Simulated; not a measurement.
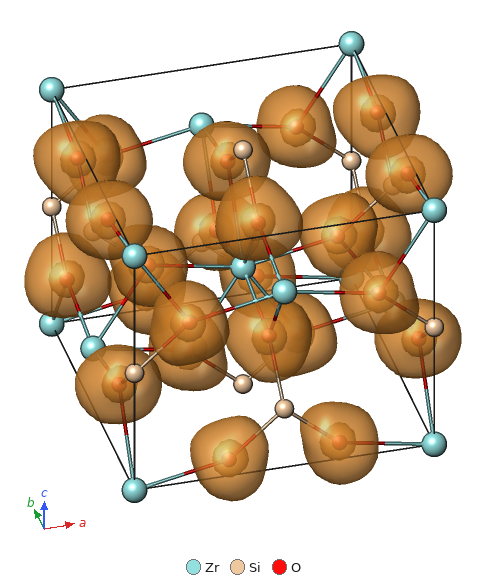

Figure. ZrSiO4. Isosurface of the ELF at 0.7 (orange), seen at an oblique angle. Core shells and regions of very low density are left out. Sticks mark near contacts.

Space group I4₁/amd; PAW files of the earlier set (soft_1).

The calculation used an electronic-structure code, DFT LDA, scalar-relativistic, plane waves, PAW.

In a PAW calculation such maps are meaningful between the atoms, not at the nuclei.

> Where are the electrons localised?

The surface consists of 16 regions on O in which the atom's valence shell and bonds are merged, counted in one cell of 24 atoms. Regions shared between cells count once. Profiles from the grid: Si–O (1.62 Å): the ELF peaks at about 0.85 between the atoms, as expected for a polar covalent bond. Zr–O (2.11 Å): the ELF peaks at about 0.85 in the valence shell of O, 0.6 Å from its nucleus, and drops to about 0.20 between the two atoms (no shared electron pair shows on this line).

The LDA single point behind this (12 atoms in its input) took 4.9 s of wall time on 4 threads of Arm Neoverse V2, with a peak memory of 0.62 GiB. The host was shared, and the program was a development build.
